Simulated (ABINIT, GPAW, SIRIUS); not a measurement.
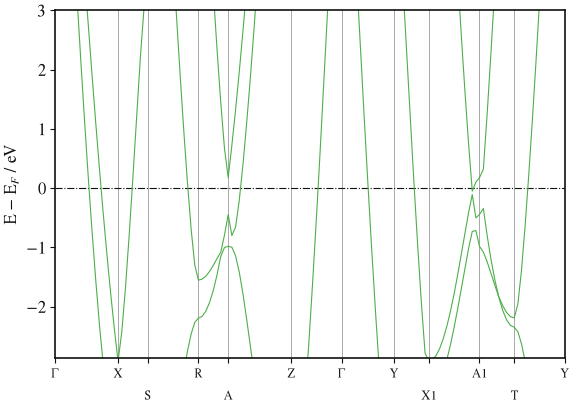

Band structure. Energies are counted from the Fermi level. The path runs straight from each named point to the next.

Which system does the plot belong to?
A. Ge, space group Cmmm (No. 65), 1 atom in the primitive cell (a = 2.95 Å, b = 2.95 Å, c = 2.70 Å, α = 90.00°, β = 90.00°, γ = 123.51°); LDA
B. CdI2-type MgI₂, space group P-3m1 (No. 164), 3 atoms in the cell (a = 4.140 Å, c = 6.880 Å (hexagonal axes)); PBEsol
C. Cl, space group Cmce, 4 atoms in the primitive cell (a = 3.87 Å, b = 3.87 Å, c = 8.21 Å, α = 90.00°, β = 90.00°, γ = 71.16°); LDA
D. TiNi, space group P4/mmm, 2 atoms in the cell (a = 2.736 Å, c = 3.581 Å (tetragonal axes)); PBEsol+U

A. A metal: bands cross the Fermi level along this path.

Method: LDA, JTH PAW PBE v2.0, no spin polarisation, no spin-orbit coupling, 11×11×10 k mesh, 707 eV cutoff, Fermi-Dirac smearing of 0.05 eV (ABINIT 10.8.3 (patched build)).

The PAW data sets were made with another functional. The cell is at −5 GPa in this functional. This isn't the form of Ge at room conditions, which is diamond. Bands are joined in order of energy, so crossings between the computed points show as kinks or gaps. In reduced coordinates of the cell that was run, X is (0.322, 0.322, 0), S is (0, 0.5, 0), R is (0, 0.5, 0.5), A is (0.322, 0.322, 0.5), Z is (0, 0, 0.5), Y is (−0.5, 0.5, 0), X1 is (−0.322, 0.678, 0), A1 is (−0.322, 0.678, 0.5) and T is (−0.5, 0.5, 0.5).

Wall-clock times: PBEsol+U band structure in GPAW (2 atoms), 81 s; LDA band structure in GPAW (4 atoms), 3.5 min. They ran on one thread of Arm Neoverse V1 or Arm Neoverse V2. The hosts were shared with other jobs.
